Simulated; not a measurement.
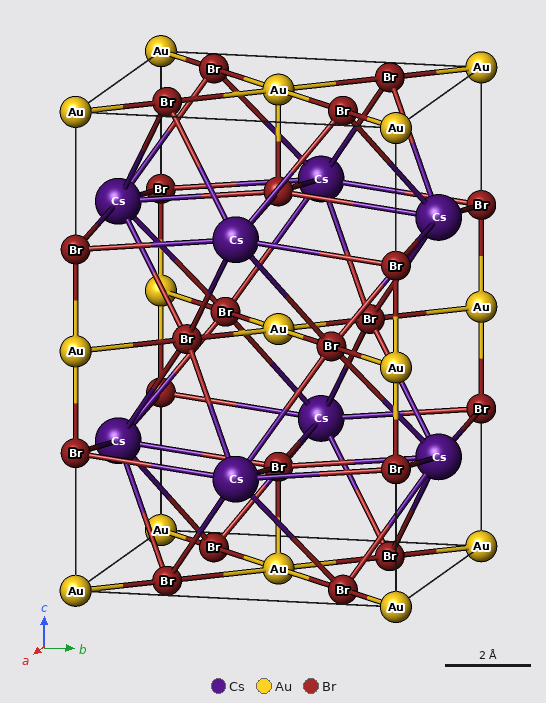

An orthographic ball-and-stick view of the structure, slightly off an axis. The conventional unit cell is outlined; an atom on or near a face, edge or corner is repeated at each equivalent position.

CsAuBr₃, space group I4/mmm (No. 139), a = 7.807 Å, b = 7.807 Å, c = 11.486 Å, α = 90.00°, β = 90.00°, γ = 90.00°. The cell started as a structure listed in the Materials Project. Earlier steps of the study may have refined or changed the cell and positions. It was run through an electronic-structure code as a DFT input.

This one geometry was computed with an electronic-structure code (DFT, plane waves, PAW) at six levels of theory: r2SCAN, PBE with spin-orbit coupling, PBE0, PBE, HSE06 and LDA. It was relaxed beforehand with r2SCAN.

Question: Which level gives the highest pressure at this volume, and what does that say about its equilibrium volume?

Answer: Highest: PBE with spin-orbit coupling (1.0 GPa) and PBE (1.0 GPa), which points to the largest equilibrium volume. Lowest, with the smallest volume: LDA (-2.5 GPa). Levels within 0.5 GPa of each other can't be told apart.

Question: How does the band gap change with the level of theory?

Answer: PBE with spin-orbit coupling: a gap of 0.61 eV, indirect; LDA: a gap of 0.63 eV, indirect; PBE: a gap of 0.64 eV, indirect; r2SCAN: a gap of 0.69 eV, indirect; HSE06: a gap of 1.06 eV, indirect; PBE0: a gap of 1.63 eV, indirect.

Question: Collect the results in a table.

Answer:
| level | cutoff (eV) | k-mesh of the run's cell | gap (eV) | pressure (GPa) |
| --- | --- | --- | --- | --- |
| r2SCAN | 500 | 6×6×6 | 0.69 | 0.0 |
| PBE with spin-orbit coupling | 420 | 6×6×6 | 0.61 | 1.0 |
| PBE0 | 420 | 4×4×4 | 1.63 | 0.1 |
| PBE | 420 | 6×6×6 | 0.64 | 1.0 |
| HSE06 | 420 | 4×4×4 | 1.06 | 0.2 |
| LDA | 420 | 6×6×6 | 0.63 | -2.5 |

Gaps are taken on the k-mesh, the band path or extra points of each run.

Cost: 6 timed runs behind this (inputs of 10 atoms) took 14 s to 8 min of wall time each (median 64 s), on 4 threads of Intel Xeon Platinum 8488C (Sapphire Rapids). Of these: LDA single point, 14 s; PBE band structure, 21 s; r2SCAN single point, 25 s; PBE0 single point, 7.3 min; HSE06 single point, 8 min. Launch command: `dft run input.yaml --threads 4 --pin off --max-ram 7372MiB --backend cpu --events-out ev --progress --plain --runs-dir out`. Each time covers all that its run computed. The hosts were shared, so the times are rough. The program was a development build.
